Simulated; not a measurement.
Input of the run:

```
crystal:
  lattice:
    - [3.2154680117, 0.0, 0.0]
    - [-1.6077340058, 2.7846769832, 0.0]
    - [0.0, 0.0, 4.988547]
  atoms:
    - { symbol: Ag, position: [0.6666666667, 0.3333333333, 0.287379] }
    - { symbol: Ag, position: [0.3333333333, 0.6666666667, 0.712621] }
    - { symbol: O, position: [0.0, 0.0, 0.0] }
kpoints:
  mp_grid: { grid: [13, 13, 7] }
  band_path:
    path:
      - [0.0, 0.0, 0.0]
      - [0.5, 0.0, 0.0]
      - [0.3333333333, 0.3333333333, 0.0]
      - [0.0, 0.0, 0.0]
      - [0.0, 0.0, 0.5]
      - [0.5, 0.0, 0.5]
      - [0.3333333333, 0.3333333333, 0.5]
      - [0.0, 0.0, 0.5]
      - [0.5, 0.0, 0.5]
    npoints: 8
scf:
  occupations: { method: fermi_dirac, width: 0.03 }
hamiltonian:
  xc: r2scan
  pseudopotentials: { kind: all_electron, datasets: crystal }
output:
  forces: true
  stress: true
  eigenvalues: true
  efg: { contact_densities: true }
```

Run as:
```bash
dft run input.yaml --threads 1 --pin off --max-ram 4096MiB --backend cpu --events-out ev --progress --plain --runs-dir out
```

What will the band structure look like? The path is Γ–M–K–Γ–A–L–H–A–L.

A metal: 2 bands cross the Fermi level along this path. The last band that the electron count would fill rises to 0.20 eV above the Fermi level at Γ, leaving holes there, and the next band dips to 0.30 eV below it between Γ and A, holding electrons: an overlap of 0.50 eV. At Γ the nearest levels lie 2.09 eV below and 0.20 eV above the Fermi level.

The cell is at −5 GPa in this functional.

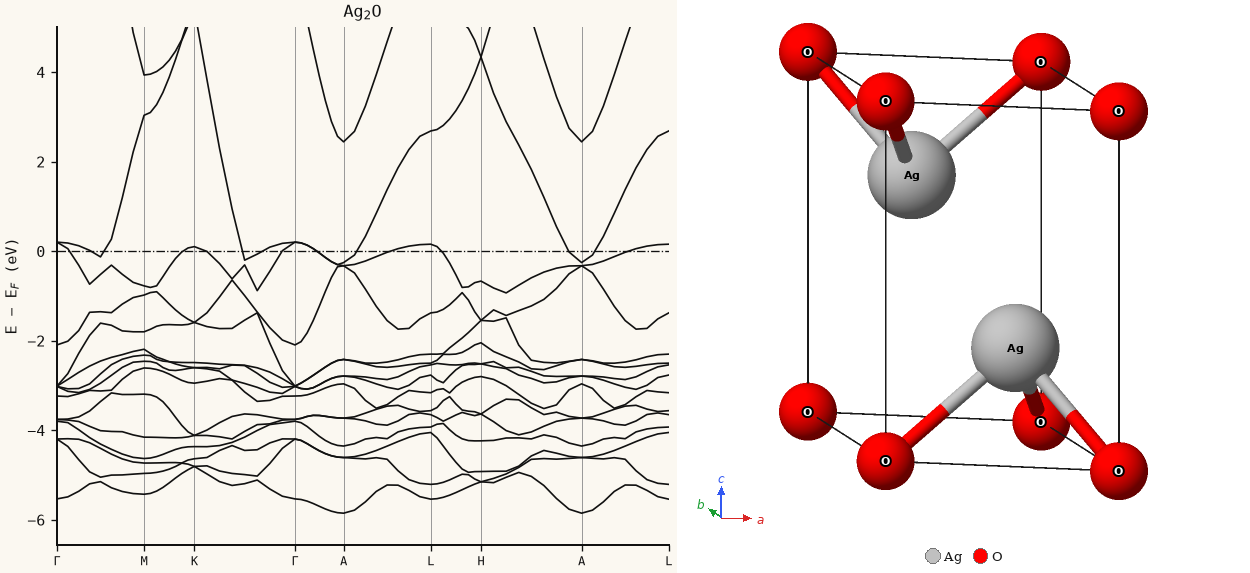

Band structure, beside the structure. Energies are counted from the Fermi level. The path runs straight from each named point to the next.

The calculation behind this (3 atoms in its input) took 42 s on one thread (processor not recorded). The program was a development build.
